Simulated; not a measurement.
# AlAs: 9 runs along one coordinate

System: AlAs (P6₃mc, 4 atoms in the cell).
Method: DFT PBE, scalar-relativistic, plane waves, PAW, no spin polarisation.

The 9 runs differ only in the geometry, by a shift of atoms along one path in a fixed cell. The shift s is measured from run 5: As3 moves along the Cartesian direction (0.00, 0.00, 1.00), and As4 with it in fixed proportion. The structure derives from a Materials Project entry.

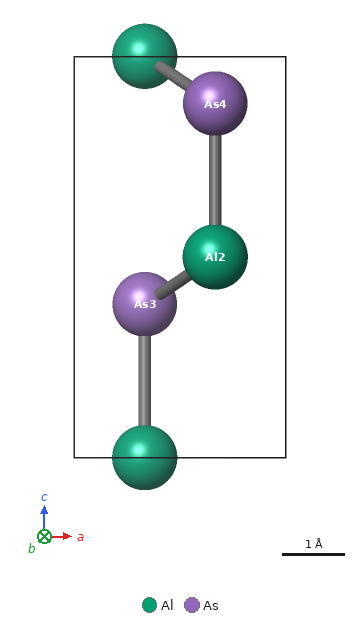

Figure 1. The structure of run 5 (ball-and-stick view of the cell of the calculation, along the b axis; atoms are numbered from 1 in the order of the input).

## Input of run 5
```yaml
crystal:
  lattice:
    - [4.002394052, 0.0, 0.0]
    - [-2.001197026, 3.466174925, 0.0]
    - [0.0, 0.0, 6.577805]
  atoms:
    - { symbol: Al, position: [0.3333333333, 0.6666666667, 0.000683] }
    - { symbol: Al, position: [0.6666666667, 0.3333333333, 0.500683] }
    - { symbol: As, position: [0.3333333333, 0.6666666667, 0.3829183199] }
    - { symbol: As, position: [0.6666666667, 0.3333333333, 0.8829183199] }
basis:
  ecutwfc: 420
kpoints:
  mp_grid: { grid: [9, 9, 4] }
hamiltonian:
  xc: pbe
scf:
  occupations: { method: gaussian, width: 0.05 }
output:
  forces: true
  stress: true
  eigenvalues: true
```

Lattice vectors (Å) and fractional positions of run 5:
```
   4.002394    0.000000    0.000000
  -2.001197    3.466175    0.000000
   0.000000    0.000000    6.577805
Al  0.333333  0.666667  0.000683
Al  0.666667  0.333333  0.500683
As  0.333333  0.666667  0.382918
As  0.666667  0.333333  0.882918
```

Run 4 differs from it as follows:
```diff
-    - { symbol: As, position: [0.3333333333, 0.6666666667, 0.3829183199] }
-    - { symbol: As, position: [0.6666666667, 0.3333333333, 0.8829183199] }
+    - { symbol: As, position: [0.3333333333, 0.6666666667, 0.3677156801] }
+    - { symbol: As, position: [0.6666666667, 0.3333333333, 0.8677156801] }
```

## Results, with one run withheld

```tsv
run	shift s of As3 (Å)	free energy per atom, from the lowest run given (meV)	pressure (GPa)	gap on the mesh (eV)	force along the path (eV/Å)
1	−0.2500	105.72	3.30	1.41	4.945
2	−0.2000	53.58	2.70	1.58	3.431
3	−0.1500	19.14	2.32	1.69	2.109
4	−0.1000	?	?	?	?
5	0.0000	0.00	2.20	1.68	−0.852
6	0.0500	15.09	2.40	1.45	−1.539
7	0.1000	37.91	2.67	1.24	−2.090
8	0.1250	51.70	2.84	1.14	−2.315
9	0.1500	66.79	3.01	1.04	−2.510
```

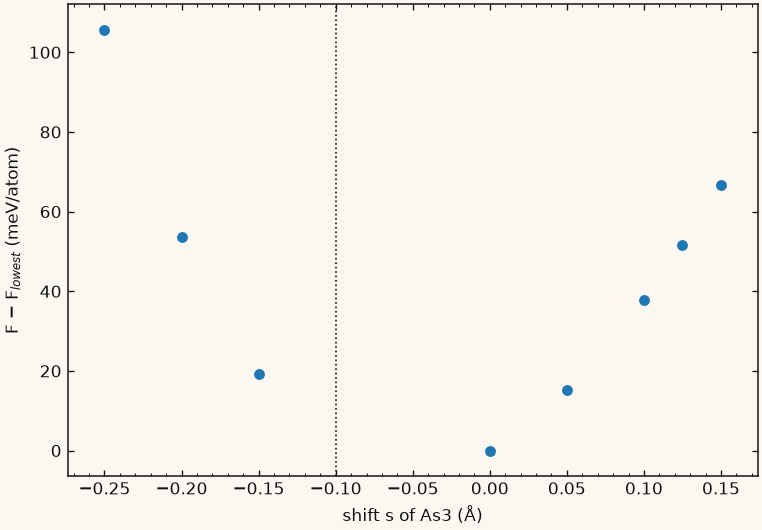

Figure 2. Free energy per atom of the runs given; the dotted line marks run 4.

Fit the runs given and predict run 4.

A cubic polynomial in the coordinate, fitted to the 8 runs given, misses them by at most 0.16 meV per atom. With x = s + 0.0219, it reads F = −3.9609 + 129.1 x + 2083.2 x² − 2584 x³ (meV per atom). At run 4 it gives −0.11 meV per atom, and the run itself gives 0.12. The slope of the fit gives a force −dF/ds of 0.974 eV/Å along the path (summed over the atoms that move), and the printed forces give 0.963 eV/Å. The fit has its minimum at s = −0.0513 Å. The gap on the mesh lies between 1.04 eV (run 9) and 1.76 eV (run 4); run 4 has 1.76 eV. These are gaps of this functional on this mesh, which can miss the band edges; they aren't the measured gap.

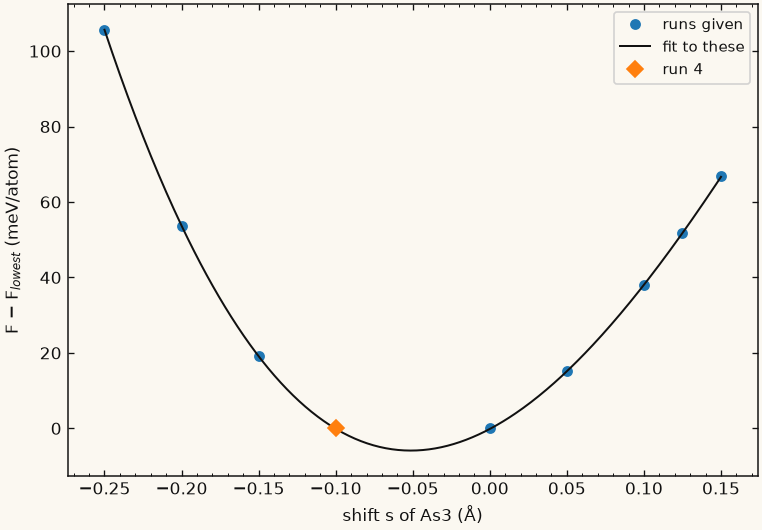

Figure 3. The fit and the withheld run.

## Output, shortened to warnings, some set-up lines, iterations and results (run 4)
```
Basis set: ecut = 420 eV, 1785 PW (Γ), exchange–correlation on 54×54×90 points (8 copies of the dense FFT grid, shifted against one another)
Symmetry: 12 space group operations
k-points: 36 of 324 (time reversal used)
Initial density: superposition of atomic densities (neutral atoms: chi_scale 0, normalization atom), corrected by the library's trained network
[...]
SCF iter   1: F=—  HF=-10789.170004 eV  |F-HF|=—  |Δ(HF+E_count)|=         —  Δρ=1.38e-3  dr2=3.13e-3  ethr=1.77e-3  ⟨swp⟩=6.0  Hψ=3822  notcnv=0
SCF iter   2: F=—  HF=-10789.169035 eV  |F-HF|=—  |Δ(HF+E_count)|=   9.69e-4  Δρ=7.37e-4  dr2=8.96e-4  ethr=8.70e-6  ⟨swp⟩=1.3  Hψ=1100  notcnv=0
SCF iter   3: F=—  HF=-10789.169051 eV  |F-HF|=—  |Δ(HF+E_count)|=   1.55e-5  Δρ=1.63e-4  dr2=3.11e-5  ethr=2.49e-6  ⟨swp⟩=2.0  Hψ=1078  notcnv=0
SCF iter   4: F=—  HF=-10789.168976 eV  |F-HF|=—  |Δ(HF+E_count)|=   7.46e-5  Δρ=7.78e-5  dr2=1.06e-5  ethr=8.64e-8  ⟨swp⟩=2.0  Hψ=1440  notcnv=0
SCF iter   5: F=—  HF=-10789.168973 eV  |F-HF|=—  |Δ(HF+E_count)|=   3.38e-6  Δρ=2.89e-5  dr2=1.01e-6  ethr=2.94e-8  ⟨swp⟩=2.0  Hψ=1440  notcnv=0
SCF iter   6: F=-10789.168974 eV  HF=-10789.168974 eV  |F-HF|=5.94e-9  |Δ(HF+E_count)|=   1.15e-6  Δρ=6.96e-6  dr2=4.26e-8  ethr=2.78e-10  ⟨swp⟩=3.0  Hψ=3171  notcnv=0
SCF 1 converged in 6 iterations: F = -10789.168974 eV  dr2 = 4.26e-8
SCF converged after 6 iterations
Free energy (F): -10789.168974 eV
Harris-Foulkes:  -10789.168974 eV  (|F-HF|=5.94e-9)
Internal energy: -10789.168974 eV  (E = F + TS)
E sigma→0 (E₀):  -10789.168974 eV
Fermi energy:    7.354576 eV
--- Per-component energies (eV) ---
  E_band       = -534.733188
  E_kinetic    = 253.304773
  E_local      = -4239.968171  (includes V_loc(G=0)·N_el)
  E_nonlocal   = -1319.946304
  E_hartree    = 2266.726251
  E_xc         = -238.081183
  E_vxc        = -216.730947  (∫ρ·V_xc dr)
  E_paw        = -4606.116259  (= ΣΔE_a)
  E_vpaw       = 455.164959  (= ΣTr[D̂ρ^β])
  E_aug_tail   = 0.000012  (compensation charges beyond the density's cutoff)
  E_ewald      = -2905.088092
  E_smearing   = -0.000000  (= −TS)
  E_closure    = -0.000000  (closes the sum)
  Σ components = -10789.168974   (vs F -10789.168974, Δ=0.00e0)
--- Forces (eV/Å), atoms counted from 1 ---
  atom   1  Al    -0.00000000    -0.00000000    -0.48153510
  atom   2  Al     0.00000000     0.00000000    -0.48153510
  atom   3  As    -0.00000000    -0.00000000     0.48153707
  atom   4  As     0.00000000     0.00000000     0.48153707
  max |Σ_I F_I| component: 3.95e-6 eV/Å
--- Stress (GPa, compression-positive) ---
        1.275467       0.000000       0.000000
       -0.000000       1.275467      -0.000000
        0.000000       0.000000       3.845177
  P = ⅓ Tr σ = 2.1320 GPa (21.320 kbar)
```

Run times: 9 timed runs behind this (PBE single point; inputs of 4 atoms) needed 4.6 to 5 s of wall time each (median 4.7 s), on one thread (processor not recorded). The program was a development build.
